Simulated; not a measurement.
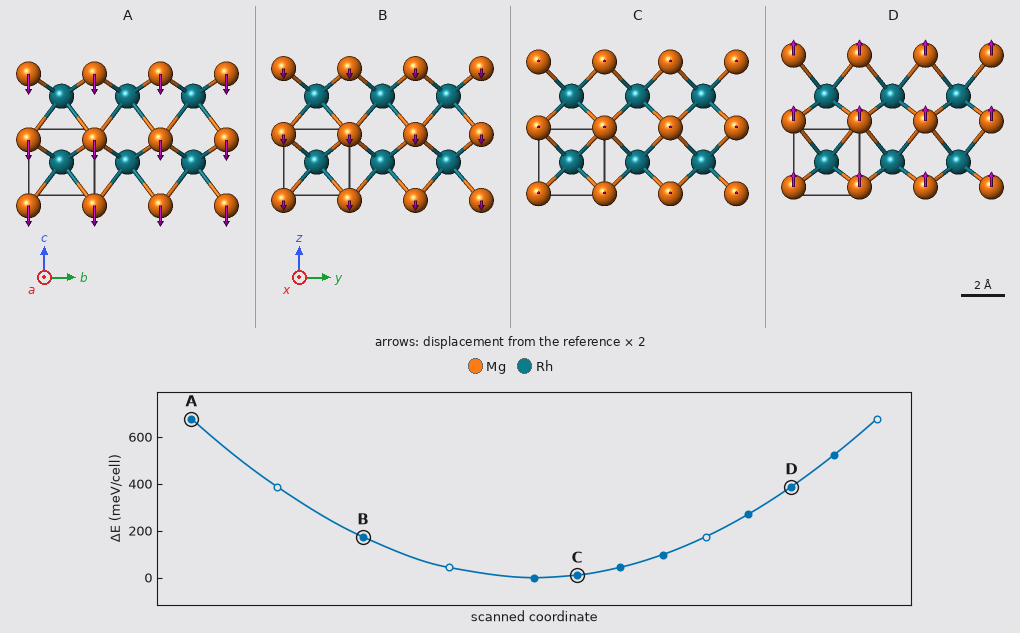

A scan of a crystal of MgRh (Pm-3m) along one coordinate. Hollow markers are points alike by symmetry, not computed again. Style: ball-and-stick. Shown: the cell of the calculation, repeated 3 × 3 × 2 with one cell outlined, along the a axis. Purple arrows: displacements from the reference.

These are results of DFT r2SCAN, scalar-relativistic, plane waves, PAW, not measurements. Set-up: plane-wave cutoff 500 eV; k-point mesh 16 × 16 × 16; occupations gaussian; smearing width 0.15 eV; no spin polarisation. Energies (free energies at the smearing named) are counted from the cell as listed in its source, which wasn't relaxed.

Question: What is being scanned?

Answer: The whole Mg sublattice is shifted rigidly, along Cartesian [0 0 1], all else fixed. In the frames the displacement is −0.50 Å (A), −0.25 Å (B), 0.0625 Å (C), 0.375 Å (D). Of the computed points the lowest is at the displacement 0.00 Å, 0 meV/cell. At the ends of the scan the energy is 678 meV/cell (−0.50 Å) and 678 meV/cell (0.50 Å). A fit over the points gives a curvature at zero of about 5.6 eV/Å² per cell. The well is symmetric. At the highest point the shortest interatomic distance is 2.43 Å, against 2.68 Å in the reference. The distortion takes the space group from Pm-3m to P4mm.

Cost: 9 of the runs behind this (r2SCAN single point; inputs of 2 atoms) needed 11 to 59 s of wall time each (median 43 s), on one thread of Arm Neoverse V1. Launch command: `dft run input.yaml --threads 1 --pin off --max-ram 2560MiB --backend cpu --events-out ev --progress --plain --runs-dir out`. The hosts were shared, so the times are rough. The program was a development build.
